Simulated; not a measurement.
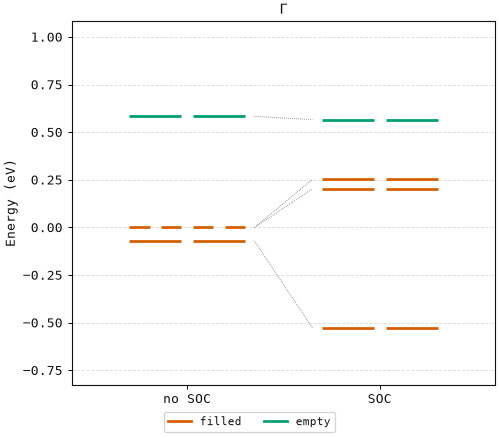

Levels at Γ, each bar one state with spin counted. Zero is the valence top without spin-orbit coupling, and the two sets are aligned on the mean of the six top valence states at Γ.

System: wurtzite CdTe, space group P6_3mc (No. 186), 4 atoms in the cell; a = 4.633 Å, c = 7.602 Å (hexagonal axes). Run without spin-orbit coupling: PBEsol, all-electron LAPW, 5×5×3 k mesh, Fermi-Dirac smearing of 0.05 eV. Run with it: PBEsol, all-electron LAPW, relativistic spinors, 5×5×3 k mesh, Fermi-Dirac smearing of 0.05 eV. Neither carries moments.

### How does spin-orbit coupling change the valence top at Γ?

Without it a twofold level lies 0.072 eV above a single one. The coupling mixes them into three pairs, the lower two 0.050 and 0.778 eV under the top one.

### What happens to the direct gaps?

The vertical gap goes from 0.58 to 0.31 eV at Γ.

LDA, GGA and most meta-GGA functionals understate gaps. The usual form of CdTe is zincblende.

Wall times with 4 atoms in the input: PBEsol band structure, 31 s; PBEsol band structure with spin-orbit coupling, 2.9 min. They ran on 2 threads of Arm Neoverse V1. Each time covers all that its run computed. The hosts were shared, and the program was a development build.
